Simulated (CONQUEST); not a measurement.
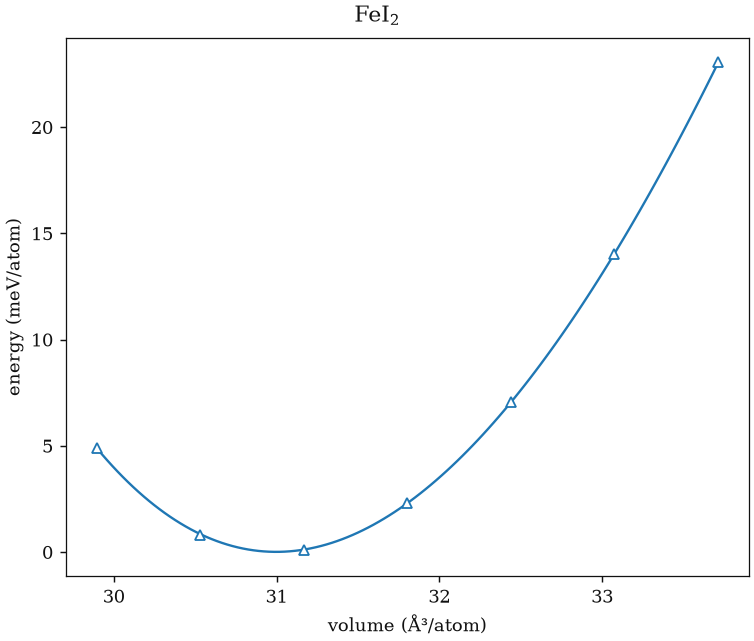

Plotted: energy against volume for FeI₂, space group P-3m1 (No. 164).

Structure:
```yaml
crystal:
  lattice:
    - [4.04000, 0.00000, 0.00000]
    - [0.00000, 6.75000, 0.00000]
    - [0.00000, 0.00000, 6.99749]
  atoms:
    - { symbol: I, position: [0.00000, 0.75000, 0.33333] }
    - { symbol: I, position: [0.50000, 0.75000, 0.83333] }
    - { symbol: I, position: [0.00000, 0.25000, 0.66667] }
    - { symbol: I, position: [0.50000, 0.25000, 0.16667] }
    - { symbol: Fe, position: [0.00000, 0.00000, 0.00000] }
    - { symbol: Fe, position: [0.50000, 0.00000, 0.50000] }
```

Method: DFT in numerical atomic orbitals with pseudopotentials, collinear spins; energies at scaled volumes of the given cell, shape and fractions fixed, counted from the fit's minimum, third-order Birch-Murnaghan fit (CONQUEST 1.3). Level: PBE, collinear spin.

```tsv
setting	value
k mesh	7×4×4
occupations	Fermi–Dirac
smearing width	0.05 eV
potentials	PseudoDojo NC PBE
program settings	basis DZP, grid points 48,72,80
```

This calculation gives: equilibrium volume 31.00 Å³/atom and bulk modulus 37.0 GPa.

Now Fe is replaced by Mn on all its sites, which gives MnI₂ in the same structure. How do these quantities change?

The equilibrium volume rises from 31.00 to 33.80 Å³/atom (+9.0 %) and the bulk modulus falls from 37.0 to 32.6 GPa (−12 %).

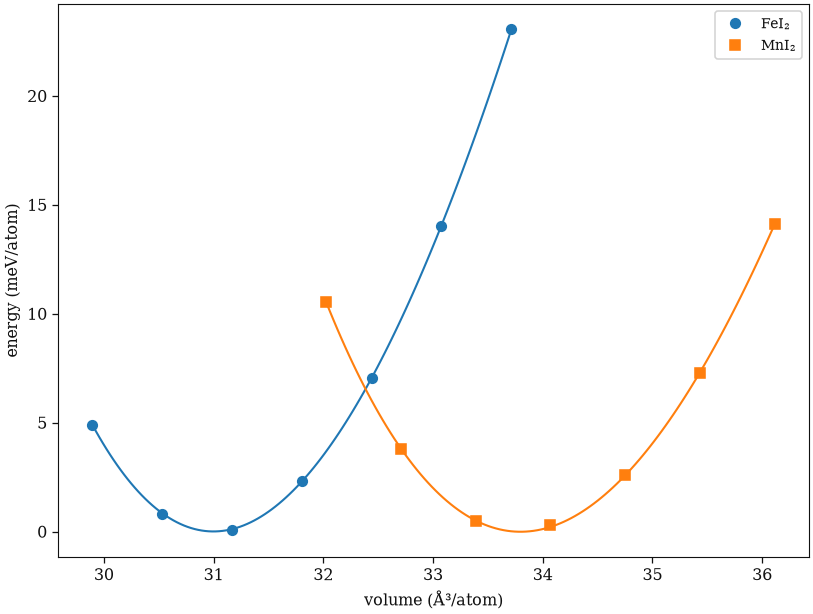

The two results together.

For both, limits of the calculation: the atomic fractions, and in a volume scan the shape, are frozen while scaling, which makes layered, chain and framework solids too stiff.

V0 and the bulk modulus come from third-order Birch–Murnaghan fits.

Time and hardware: of two timed runs behind this (PBE equation of state), the shorter needed 10 min of wall time and the longer 21 min, on one thread of AMD EPYC 7B13 (Zen 3) or Intel Xeon Platinum 8488C (Sapphire Rapids). The hosts were shared with other jobs.
